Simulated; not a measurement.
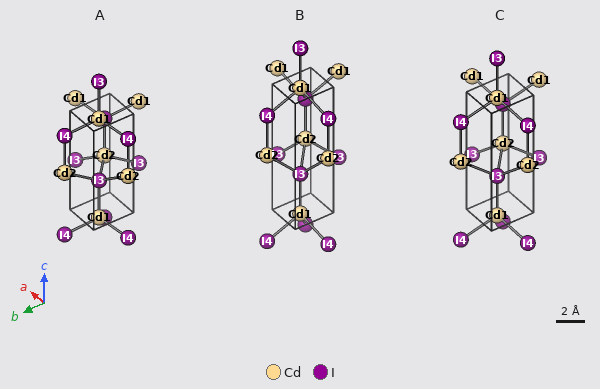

3 geometries from one relaxation of a crystal of CdI (a generated structure, set up in P6_3mc), in shuffled order. Style: ball-and-stick. Shown: the cell of the calculation, from a free direction.

Case: Te → I on all its sites, cell and atoms relaxed.

Level of theory: DFT PBE, scalar-relativistic, plane waves, PAW. Settings: plane-wave cutoff 420 eV; k-point mesh 12 × 12 × 6; occupations gaussian; smearing width 0.1 eV; no spin polarisation; cell and atoms relaxed; force threshold 0.01 eV/Å; at most 60 steps.

Order the frames from highest to lowest energy.

Answer. A, C, B. They are steps 0, 5, 17, at +268 meV per atom, +33.7 meV per atom relative to the last. The largest moves relative to the cell, 0.29 Å, are those of Cd1, Cd2, I3 and I4. Cd2 goes along +c. Largest moves by element: Cd 0.29 Å, I 0.29 Å. The drawn cell changes as follows: a = b 4.688 → 4.514 Å (−3.7 %), c 7.684 → 9.767 Å (+27.1 %); the volume changes by +17.9 %. Near-neighbour distances that change, for instance: Cd1–I4 2.873 → 3.166 Å, Cd1–I3 2.878 → 3.087 Å. Among the angles between lasting bonds that change: Cd2–I3–Cd2 109.3° → 91.0°, I4–Cd1–I4 109.3° → 91.0°, Cd1–I3–Cd2 109.6° → 124.6°. The space group stays P6_3mc (No. 186). After 14 accepted moves (17 points after the start) the energy has fallen by 268 meV per atom. The largest force component goes from 0.067 to 0.0038 eV/Å. The pressure goes from 7.65 to −0.01 GPa. The line search rejected the trial step at point 13 of the run, counted from 0. The SCF was repeated twice at an unchanged geometry on a basis and grid sized afresh for the cell, which shifted the energy by 13.7 meV per atom at most. The run took 19 min on 1 thread of Arm Neoverse V1, with other jobs on the host, peak memory 0.72 GiB.
